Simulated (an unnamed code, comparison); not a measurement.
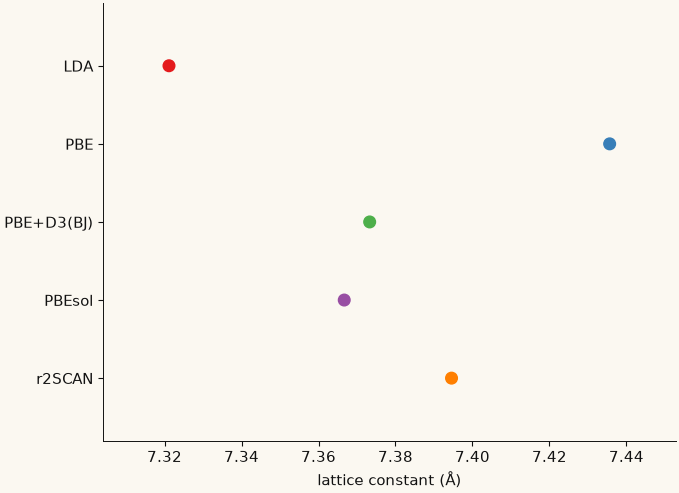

The plot gives the lattice constant c (Pnma, standard setting) of ZrIrSi (orthorhombic Co2Si-type), space group Pnma (No. 62) by several levels of theory; the measured value is left out.

How it was computed, with the unnamed code: density functional and related methods for the ideal system with static nuclei, beside a published experiment.

The measurement: powder X-ray diffraction; arc-melted polycrystal annealed at 1000 C for a week.

Settings: LDA: 420 eV, k mesh 6×10×6, own relaxed cell; PBE: 420 eV, k mesh 6×10×6, own relaxed cell; PBE+D3(BJ): 420 eV, k mesh 6×10×6, own relaxed cell; PBEsol: 420 eV, k mesh 6×10×6, own relaxed cell; r2SCAN: 500 eV, k mesh 6×10×6, own relaxed cell.

Question: Where does the measured value lie?

Answer: The measured value is 7.413 Å. About equally near: r2SCAN; PBE. From nearest to farthest: r2SCAN 7.395 (−0.2 %); PBE 7.436 (+0.3 %); PBE+D3(BJ) 7.373 (−0.5 %); PBEsol 7.367 (−0.6 %); LDA 7.321 (−1.2 %) (values in Å). The measurement lies within the span of the levels: LDA falls short and PBE overshoots, the usual pattern of over- and underbinding.

Caveats: about the measurement: polycrystalline sample; measurement temperature not stated; about the measurement and the calculation: same cell length in the same Pnma setting; measured presumably near room temperature, computed with static nuclei.

Notes kept with the whole set of runs made for this paper; some concern runs or levels that aren't shown here:
- Cells, moduli and phonons were computed without spin-orbit coupling.

Wall times with 12 atoms in the input, where recorded: PBE single point, 1.8 s; PBE cell relaxation, 44 s; LDA cell relaxation, 45 s; PBEsol cell relaxation, 49 s; PBE+D3(BJ) cell relaxation, 56 s; r2SCAN cell relaxation, 84 s. They ran on 4 threads of AMD EPYC 9R45 (Zen 5). This isn't a like-for-like benchmark. The hosts were shared, so the times are rough. The unnamed code was a development build.
